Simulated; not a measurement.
System: ZnS, space group P6_3mc (No. 186).

Structure:
```
Zn S
1.0
     3.84574    0.00000    0.00000
    -1.92287    3.33050    0.00000
     0.00000    0.00000    6.30425
Zn S
2 2
Direct
  0.33333 0.66667 0.00520
  0.66667 0.33333 0.50520
  0.33333 0.66667 0.37980
  0.66667 0.33333 0.87980
```

Computed with an electronic-structure code: third-order Birch-Murnaghan fit to density functional energies at scaled volumes of the given relaxed cell, shape and atoms relaxed at each volume (as far as symmetry leaves them free); energies count from the fitted minimum; plane waves with PAW datasets, Γ-centred k mesh. Level: PBE, no spin polarisation.

wave cutoff 420 eV; k mesh 12×12×6; occupations Gaussian; smearing width 0.02 eV.

What does the calculation give for the energy above the minimum, pressure and gap on the k mesh against volume? The volume takes the values 17.764, 18.370, 18.975, 19.581, 20.187, 20.792, 21.398, 22.205 Å³/atom.

A third-order Birch–Murnaghan fit gives V0 = 20.18 Å³/atom, B0 = 69.1 GPa and B′ = 4.4. The energy above the minimum is 78.8 meV/atom at volume 17.764 Å³/atom and 36.7 meV/atom at 22.205 Å³/atom; the lowest computed point is at volume 20.187 Å³/atom (0.0 meV/atom), in a single well. The pressure falls from 11.71 GPa at volume 17.764 Å³/atom to −5.34 GPa at 22.205 Å³/atom, and changes sign near 20.18 Å³/atom. The gap on the k mesh stays open and runs from 2.649 eV at volume 17.764 Å³/atom to 1.672 eV at 22.205 Å³/atom.

```
volume (Å³/atom)  energy above the minimum (meV/atom)  pressure (GPa)  gap on the k mesh (eV)
          17.764                                 78.8           11.71                   2.649
          18.370                                 41.7            8.02                   2.493
          18.975                                 17.5            4.89                   2.349
          19.581                                  4.1            2.25                   2.215
          20.187                                  0.0           -0.01                   2.079
          20.792                                  3.7           -1.92                   1.949
          21.398                                 14.2           -3.55                   1.827
          22.205                                 36.7           -5.34                   1.672
```

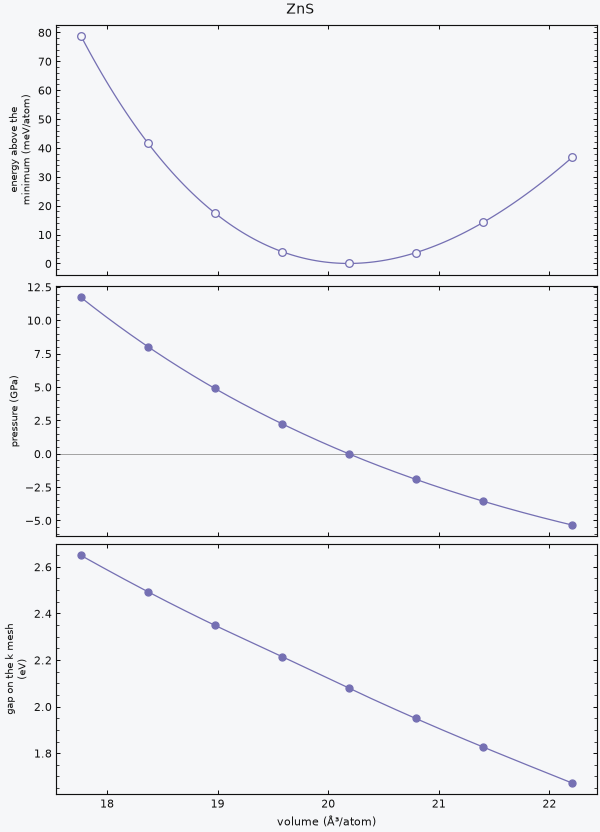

Wall-clock times with 4 atoms in the input, where recorded: PBE fixed-volume relaxation (7 runs), 24 to 47 s each; PBE cell relaxation, 72 s. They ran on one thread of Arm Neoverse V2. Launch command: `dft run input.yaml --threads 1 --pin off --max-ram 2560MiB --backend cpu --events-out ev --progress --plain --runs-dir out`. The times give a sense of scale, and aren't a controlled comparison. The hosts were shared, and the program was a development build.
